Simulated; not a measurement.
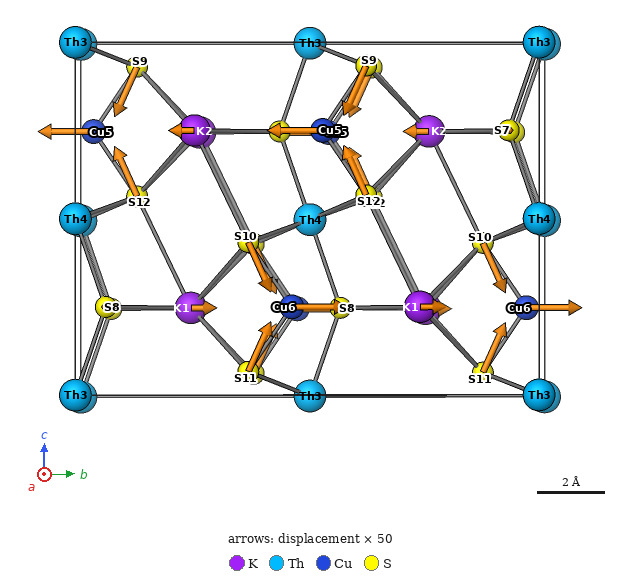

This is a relaxation of a crystal of KThCuS$_{3}$ (set up in Cmcm). The starting structure is drawn; orange arrows show the displacements, 50 times their true length.

Style: ball-and-stick. Shown: the conventional cell (2 times the calculation's cell), from a free direction. Lengths and directions refer to the drawn axes.

All numbers below come from an electronic-structure code, DFT, PBE, plane-wave PAW, default files, scalar-relativistic. Settings: plane-wave cutoff 420 eV; k-point mesh 7 × 7 × 3; occupations fermi dirac; smearing width 0.02 eV; no spin polarisation; atoms relaxed in a fixed cell; force threshold 0.02 eV/Å; at most 60 steps.

**What did the optimiser do to the structure, and how much energy did it gain?**

Over 4 geometry steps the energy falls by 10.8 meV per cell of the calculation. Largest force component: 0.15 eV/Å at the start, 0.0033 eV/Å at the end. The largest moves, 0.034 Å, are those of Cu5, Cu6, S9, S10, S11 and S12. Cu6 goes along +b. Largest moves by element: Cu 0.034 Å, S 0.033 Å, K 0.016 Å. Th stays in place. The lattice vectors keep their values. Among the contacts that change: K1–S12 3.700 → 3.740 Å, Cu5–S7 2.456 → 2.436 Å, K1–S10 3.338 → 3.319 Å, K1–S8 3.197 → 3.212 Å. The space group stays Cmcm (No. 63). The run took 2.7 min on 1 thread of Arm Neoverse V2, with other jobs on the host, peak memory 0.96 GiB.
